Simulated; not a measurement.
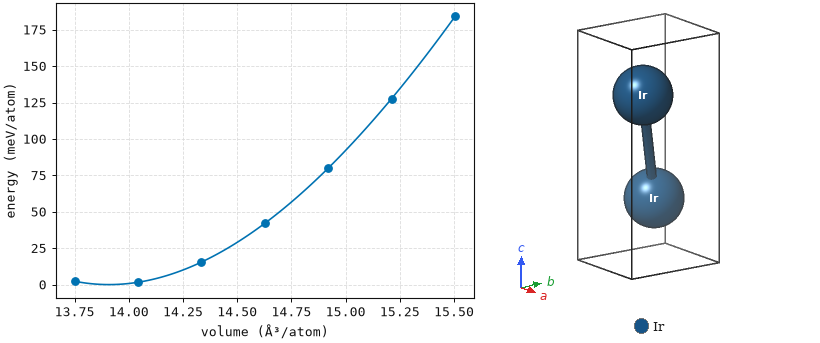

Plotted: energy against volume for Ir, space group P6_3/mmc (No. 194). The conventional cell is drawn beside the plot.

Cell as given: a = 2.751 Å, b = 2.751 Å, c = 4.462 Å, α = 90.00°, β = 90.00°, γ = 120.00°; 2 atoms.

Calculation: plane-wave DFT, no spin polarisation; energies at scaled volumes of the given cell, shape and fractions fixed, counted from the fit's minimum, third-order Birch-Murnaghan fit. Level: LDA.

k mesh 11×11×6; occupations Fermi–Dirac; smearing width 0.05 eV; potentials built-in PAW; wave cutoff 420 eV; density cutoff 1680 eV.

Question: What equilibrium volume and bulk modulus follow from the curve?

Answer: A third-order Birch–Murnaghan fit gives V0 = 13.91 Å³/atom, B0 = 402 GPa and B′ = 5.1.

Caveats: the atomic fractions, and in a volume scan the shape, are frozen while scaling, which makes layered, chain and framework solids too stiff.

Time and hardware: a run of the LDA equation of state behind this (2 atoms in its input) took 13 s of wall time on one thread of Intel Xeon at 2.3 GHz. The host was shared, so the time is rough. The program was a development build.
